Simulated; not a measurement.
```cif
data_structure
_symmetry_space_group_name_H-M 'P 1'
_symmetry_Int_Tables_number 1
_cell_length_a 3.1976
_cell_length_b 3.1976
_cell_length_c 10.4574
_cell_angle_alpha 90.000
_cell_angle_beta 90.000
_cell_angle_gamma 120.000
_cell_volume 92.60
loop_
_atom_site_label
_atom_site_type_symbol
_atom_site_fract_x
_atom_site_fract_y
_atom_site_fract_z
_atom_site_occupancy
Co1 Co 0.00000 0.00000 0.00174 1
Co2 Co 0.33333 0.66667 0.25168 1
O1 O 0.00000 0.00000 0.18580 1
O2 O 0.33333 0.66667 0.43578 1
Co3 Co 0.00000 0.00000 0.50174 1
Co4 Co 0.33333 0.66667 0.75168 1
O3 O 0.00000 0.00000 0.68580 1
O4 O 0.33333 0.66667 0.93578 1
```

Space group P6₃mc (the run itself found P3m1); a cell that goes back to a database of computed crystals (as listed there, or changed since), not necessarily the ambient phase; not relaxed (largest force 0.3 eV/Å); computed pressure about −9 GPa in this cell; spin-polarised.

Level of theory: DFT PBEsol, scalar-relativistic, plane waves, PAW.

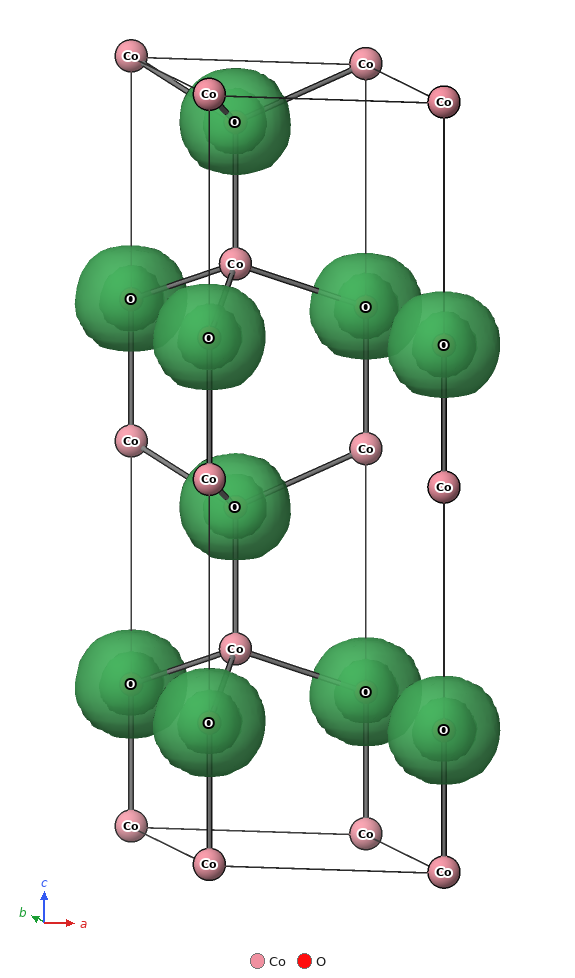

CoO. Isosurface of the electron localisation function at 0.75 (green), seen slightly off an axis. Core shells and regions of very low density are left out. Sticks mark near contacts.

In a PAW calculation such maps are meaningful between the atoms, not at the nuclei.

**Describe the localisation domains.**

The surface consists of four regions wrapped around O (the valence shell of each), counted in one cell of 8 atoms. Regions shared between cells count once. Profiles from the grid: Co–O (1.92 Å): the ELF peaks at about 0.85 in the valence shell of O, 0.6 Å from its nucleus, and is about 0.20 at the midpoint; no localised pair shows between them. Co–O (1.97 Å): the ELF peaks at about 0.85 in the valence shell of O, 0.6 Å from its nucleus, and is about 0.20 at the midpoint: no localised pair shows between them.

The PBEsol single point behind this (8 atoms in its input) took 2 min of wall time on one thread of Intel Xeon Platinum 8488C (Sapphire Rapids), with a peak memory of 1 GiB. Launch command: `dft run input.yaml --threads 1 --pin off --max-ram 2560MiB --backend cpu --events-out ev --progress --plain --runs-dir out`. The host was shared with other jobs. The program was a development build.
